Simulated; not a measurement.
# A series of single points on KBr

System: KBr (I4/mmm, 2 atoms in the cell).
Method: DFT r2SCAN, scalar-relativistic, plane waves, PAW, no spin polarisation.

The 7 runs differ only in the geometry, by a strain of the cell at fixed fractional positions. Against run 4, the strain is εxx = η and εyy = η. The structure derives from an entry of the Crystallography Open Database.

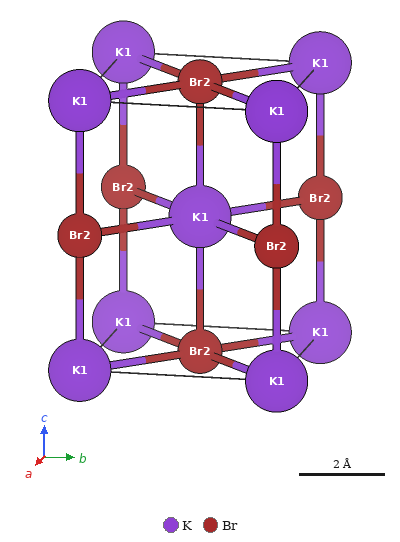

Figure 1. The structure of run 4 (ball-and-stick view of the cell 2 times as large as that of the calculation, set on its symmetry axes, seen slightly off an axis; atoms are numbered from 1 in the order of the input). An atom can appear more than once, as a periodic image.

### Input of run 4
```yaml
crystal:
  lattice:
    - [0.0, 3.3748125, 3.2925]
    - [3.3748125, 0.0, 3.2925]
    - [3.3748125, 3.3748125, 0.0]
  atoms:
    - { symbol: K, position: [0.0, 0.0, 0.0] }
    - { symbol: Br, position: [0.5, 0.5, 0.5] }
basis:
  ecutwfc: 500
kpoints:
  mp_grid: { grid: [6, 6, 6] }
hamiltonian:
  xc: r2scan
scf:
  occupations: { method: gaussian, width: 0.05 }
output:
  forces: true
  stress: true
  eigenvalues: true
```

Command:
```bash
dft run input.yaml --threads 1 --pin off --max-ram 2560MiB --backend cpu --events-out ev --progress --plain --runs-dir out
```

Lattice vectors (Å) and fractional positions of run 4:
```
   0.000000    3.374812    3.292500
   3.374812    0.000000    3.292500
   3.374812    3.374812    0.000000
K   0.000000  0.000000  0.000000
Br  0.500000  0.500000  0.500000
```

Run 2 differs from it as follows:
```diff
-    - [0.0, 3.3748125, 3.2925]
-    - [3.3748125, 0.0, 3.2925]
-    - [3.3748125, 3.3748125, 0.0]
+    - [0.0, 3.0455625, 3.2925]
+    - [3.0455625, 0.0, 3.2925]
+    - [3.0455625, 3.0455625, 0.0]
```

### Results, with one run withheld

| run | strain parameter η (%) | free energy per atom, from the lowest run given (meV) | pressure (GPa) | gap on the mesh (eV) |
| --- | --- | --- | --- | --- |
| 1 | −12.1951 | 163.48 | 7.11 | 5.60 |
| 2 | −9.7561 | ? | ? | ? |
| 3 | −7.3171 | 31.84 | 2.57 | 5.38 |
| 4 | 0.0000 | 0.00 | −0.53 | 4.95 |
| 5 | 2.4390 | 12.81 | −1.02 | 4.82 |
| 6 | 4.8780 | 31.98 | −1.35 | 4.71 |
| 7 | 6.0976 | 43.27 | −1.47 | 4.66 |

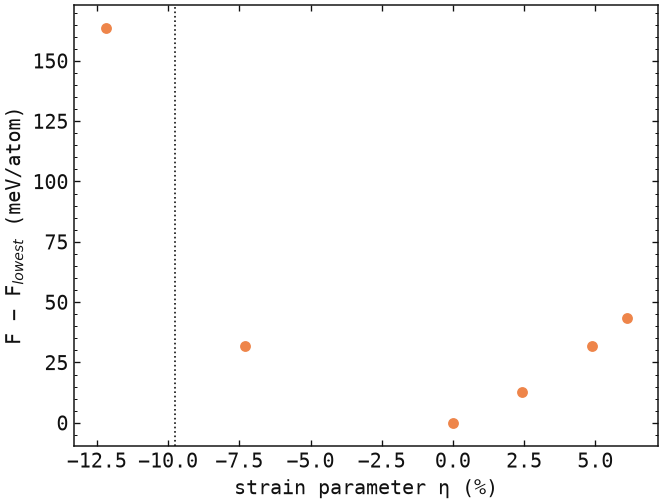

Figure 2. Free energy per atom of the runs given; the dotted line marks run 2.

Estimate the energy of run 2 from the others.

A cubic polynomial in the coordinate, fitted to the 6 runs given, misses them by at most 0.87 meV per atom. With x = η + 1.0163, it reads F = −4.2618 + 2.4063 x + 0.96563 x² − 0.052887 x³ (meV per atom). At run 2 it gives 83.77 meV per atom, and the run itself gives 81.90. The fit has its minimum at η = −2.1556 %. The fit misses that run by 1.87 meV per atom. The gap on the mesh goes, without turning, from 5.60 eV in run 1 to 4.66 eV in run 7; run 2 has 5.50 eV. These are gaps of this functional on this mesh, which can miss the band edges; they aren't the measured gap.

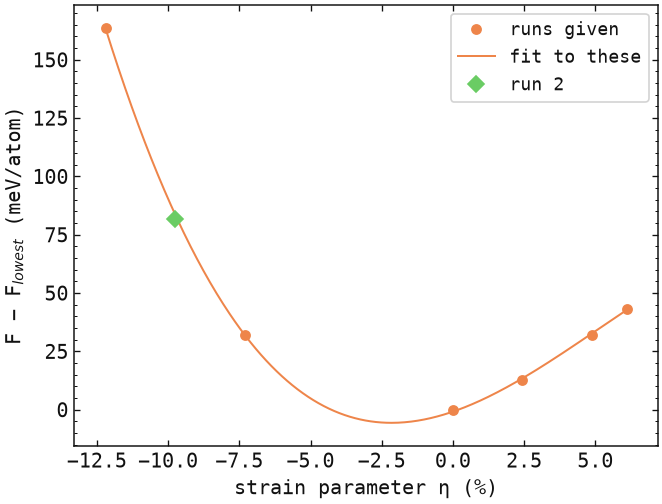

Figure 3. The fit and the withheld run.

### Output, shortened to warnings, some set-up lines, iterations and results (run 2)
```
Basis set: ecut = 500 eV, 1549 PW (Γ), exchange–correlation on 144×144×128 points (64 copies of the dense FFT grid, shifted against one another)
Symmetry: 16 space group operations
k-points: 30 of 216
Initial density: superposition of atomic densities (neutral atoms: chi_scale 0, normalization atom), corrected by the library's trained network
[...]
SCF iter   1: F=—  HF=-4339.124494 eV  |F-HF|=—  |Δ(HF+E_count)|=         —  Δρ=2.68e-3  dr2=3.29e-3  dr2_τ=3.69e-3  ethr=1.77e-3  ⟨swp⟩=7.2  Hψ=2544  notcnv=0
SCF iter   2: F=—  HF=-4339.141540 eV  |F-HF|=—  |Δ(HF+E_count)|=   1.70e-2  Δρ=1.16e-3  dr2=2.81e-4  dr2_τ=5.90e-5  ethr=2.06e-5  ⟨swp⟩=2.0  Hψ=950  notcnv=0
SCF iter   3: F=—  HF=-4339.141634 eV  |F-HF|=—  |Δ(HF+E_count)|=   9.44e-5  Δρ=4.77e-4  dr2=4.27e-5  dr2_τ=5.14e-6  ethr=1.75e-6  ⟨swp⟩=2.5  Hψ=565  notcnv=0
SCF iter   4: F=—  HF=-4339.141661 eV  |F-HF|=—  |Δ(HF+E_count)|=   2.71e-5  Δρ=5.66e-5  dr2=6.70e-7  dr2_τ=5.22e-7  ethr=2.67e-7  ⟨swp⟩=2.0  Hψ=599  notcnv=0
SCF iter   5: F=-4339.141662 eV  HF=-4339.141662 eV  |F-HF|=1.37e-8  |Δ(HF+E_count)|=   9.43e-7  Δρ=5.81e-6  dr2=8.60e-9  dr2_τ=2.27e-9  ethr=4.19e-9  ⟨swp⟩=2.4  Hψ=551  …
SCF iter   6: F=-4339.141662 eV  HF=-4339.141662 eV  |F-HF|=2.09e-11  |Δ(HF+E_count)|=   1.61e-8  Δρ=4.78e-7  dr2=1.21e-10  dr2_τ=3.01e-11  ethr=5.38e-11  ⟨swp⟩=2.2  Hψ=1309  …
SCF 1 converged in 6 iterations: F = -4339.141662 eV  dr2 = 1.21e-10
SCF converged after 6 iterations
Free energy (F): -4339.141662 eV
Harris-Foulkes:  -4339.141662 eV  (|F-HF|=2.09e-11)
Internal energy: -4339.141662 eV  (E = F + TS)
E sigma→0 (E₀):  -4339.141662 eV
Fermi energy:    4.692015 eV
--- Per-component energies (eV) ---
  E_band       = -123.815608
  E_kinetic    = 391.576714
  E_local      = -775.108731  (includes V_loc(G=0)·N_el)
  E_nonlocal   = 82.885980
  E_hartree    = 249.662306
  E_xc         = -386.823305
  E_vxc        = -303.480792  (∫ρ·V_xc dr)
  E_paw        = -3058.105941  (= ΣΔE_a)
  E_vpaw       = -35.846176  (= ΣTr[D̂ρ^β])
  E_aug_tail   = -0.000002  (compensation charges beyond the density's cutoff)
  E_vtau       = 16.832593  (kinetic-family band-sum trace: ∫τ·v_τ [+ j·A + Jᵃ·Aᵃ] dr)
  E_ewald      = -842.874304
  E_core_change = -0.354379  (= ΣΔE_core)
  E_smearing   = -0.000000  (= −TS)
  E_closure    = -0.000000  (closes the sum)
  Σ components = -4339.141662   (vs F -4339.141662, Δ=0.00e0)
--- Forces (eV/Å), atoms counted from 1 ---
  atom   1  K      0.00000000     0.00000000     0.00000000
  atom   2  Br     0.00000000    -0.00000000    -0.00000000
  max |Σ_I F_I| component: 5.52e-30 eV/Å
--- Stress (GPa, compression-positive) ---
        6.241767       0.000000      -0.000000
        0.000000       6.241767      -0.000000
       -0.000000      -0.000000       0.975355
  P = ⅓ Tr σ = 4.4863 GPa (44.863 kbar)
```

Run times: 5 timed runs behind this (r2SCAN single point; inputs of 2 atoms) needed 5.1 to 6.5 s of wall time each (median 5.4 s), on one thread of Arm Neoverse V1. The hosts were shared, so the times are rough. The program was a development build.
